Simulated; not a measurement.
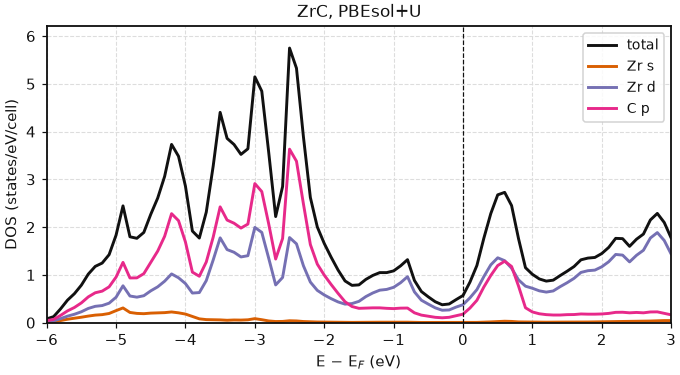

Density of states. Energies are counted from the Fermi level. The partial curves are projected on Löwdin-orthogonalised atomic shells.

The material is NiAs-type ZrC, space group P6_3/mmc (No. 194), 4 atoms in the cell; a = 3.391 Å, c = 5.290 Å (hexagonal axes).

Method: PBEsol, Zr d U = 6 eV, built-in PAW, no spin polarisation, no spin-orbit coupling, 9×9×5 k mesh in the self-consistent step, 420 eV cutoff, Fermi-Dirac smearing of 0.05 eV.

What is the density of states at the Fermi level?

Answer. It is a metal. The density of states is about 0.62 per eV and cell at the Fermi level (mean within 0.1 eV) and changes fast nearby: within 0.3 eV it runs from 0.38 to 1.8 per eV and cell.

Where is the tallest peak in the window, and which states make it?

Answer. The tallest peak in the window is at −2.5 eV; by projected weight it is C p (64 %) and Zr d (32 %).

The density of states comes from the program's own step for it, whose mesh and broadening can differ from those of the self-consistent step. The PAW data sets were made with another functional. The usual form of ZrC is rocksalt.

The run behind this (4 atoms in its input) took 15 s (wall time) on 2 threads of Intel Xeon at 2.5 GHz (Skylake/Cascade Lake), with a peak memory of 0.43 GiB. The command was `dft run input.yaml --threads 2 --pin off --max-ram 5632MiB --backend cpu --events-out ev --progress --plain --runs-dir out`. The host was shared, so the time is rough. The program was a development build.
